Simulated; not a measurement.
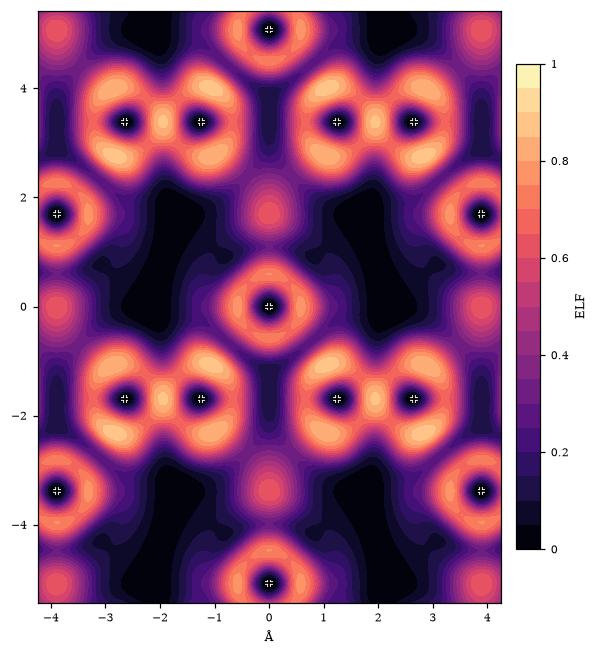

The electron localisation function on a plane through atoms (crosses mark nuclei in the plane).

Method: DFT PBE, scalar-relativistic, plane waves, PAW.

Candidates:
A. GaSb, a = 4.45 Å, b = 4.45 Å, c = 7.22 Å, α = 90.00°, β = 90.00°, γ = 120.00°. Space group P6₃mc; a structure from a database of computed crystals, not necessarily the ambient phase; changed on purpose from its base cell (strain +0.015 along x and y, +0.000 along z, atoms carried along).
B. WN₂, a = 2.93 Å, b = 2.93 Å, c = 7.79 Å, α = 90.00°, β = 90.00°, γ = 120.00°. Space group P6₃/mmc; a structure from a database of computed crystals, not necessarily the ambient phase.
C. Si, a = 3.87 Å, b = 3.87 Å, c = 5.03 Å, α = 90.00°, β = 90.00°, γ = 90.00°. Space group I4₁/amd; changed on purpose from its base cell (strain +0.000 along x and y, -0.080 along z, atoms carried along); computed pressure about 9 GPa in this cell.

> Which system is this?

Candidate B: WN₂ on the (110) plane of the conventional cell, which holds W and N. N–N (1.41 Å): the ELF peaks at about 0.85 between the atoms; a shared electron pair. W–N (2.10 Å): the ELF peaks at about 0.85 in the valence shell of N, 0.7 Å from its nucleus, and is about 0.25 at the midpoint.

Timing: 3 timed runs behind this (PBE single point; inputs of 2 to 6 atoms) took 1.2 s to 2.3 min of wall time each, on 1 to 2 threads of Intel Xeon Platinum 8259CL (Skylake/Cascade Lake) or Intel Xeon at 2.7 GHz. The hosts were shared, so the times are rough. The program was a development build.
